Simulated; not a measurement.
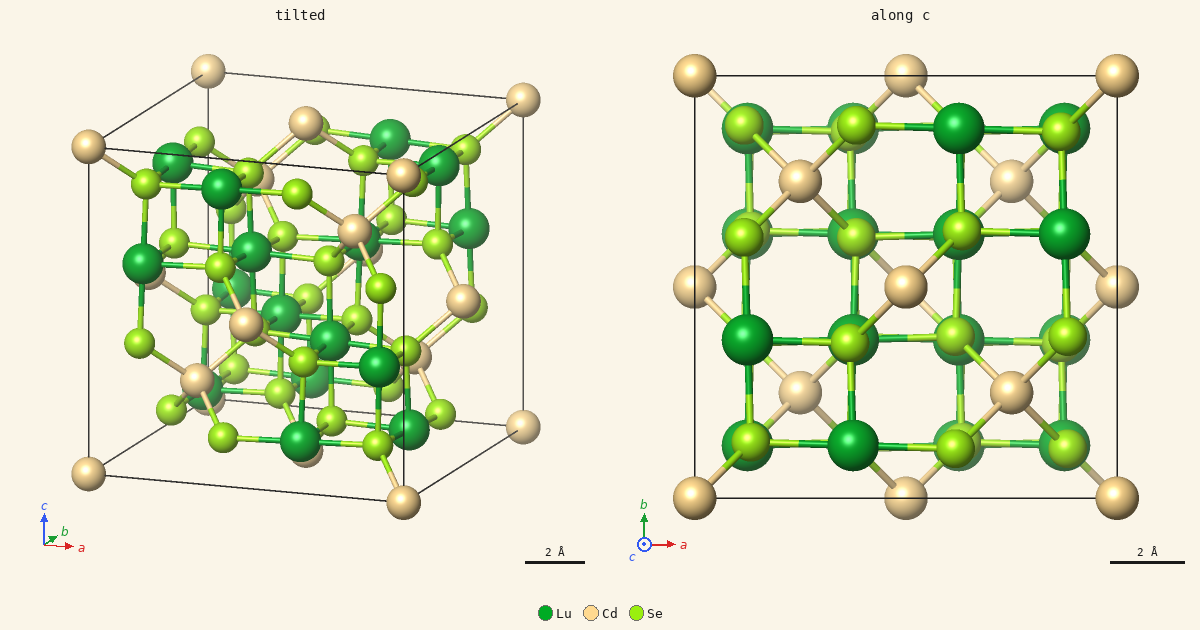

This ball-and-stick model is shown slightly off an axis and along the c axis. The frame is the conventional unit cell; atoms at its boundary are shown with their periodic copies.

Lu₂CdSe₄, spinel, space group Fd-3m (No. 227), a = 11.555 Å, b = 11.555 Å, c = 11.555 Å, α = 90.00°, β = 90.00°, γ = 90.00°. Origin of the cell: a structure listed in the Materials Project. Earlier steps of the study may have refined or changed the cell and positions. A calculation with the program used it as input.

This one geometry was computed with an electronic-structure code (DFT, plane waves, PAW) at five levels of theory: PBE0, PBE, PBE with spin-orbit coupling, r2SCAN and HSE06. It was relaxed beforehand with r2SCAN.

How does the band gap change with the level of theory?

Answer. PBE with spin-orbit coupling: a gap of 0.48 eV, direct; PBE: a gap of 0.62 eV, direct; r2SCAN: a gap of 1.09 eV, direct; HSE06: a gap of 1.52 eV, direct; PBE0: a gap of 2.20 eV, direct.

Collect the results in a table.

Answer.
| level | cutoff (eV) | k-mesh of the run's cell | gap (eV) | pressure (GPa) |
| --- | --- | --- | --- | --- |
| PBE0 | 420 | 2×2×2 | 2.20 | 0.9 |
| PBE | 420 | 4×4×4 | 0.62 | 1.3 |
| PBE with spin-orbit coupling | 420 | 4×4×4 | 0.48 | 1.2 |
| r2SCAN | 500 | 4×4×4 | 1.09 | 0.0 |
| HSE06 | 420 | 2×2×2 | 1.52 | 0.9 |

Gaps are taken on the k-mesh, the band path or extra points of each run.

Time and hardware: 5 timed runs behind this (inputs of 14 atoms) took 12 to 88 s of wall time each (median 20 s), on one NVIDIA H100 GPU, with 2 threads of AMD EPYC 7R13 (Zen 3). Among them: r2SCAN single point, 12 s; PBE band structure, 17 s; HSE06 single point, 82 s; PBE0 single point, 88 s. This isn't a like-for-like benchmark. The hosts were shared, and the program was a development build.
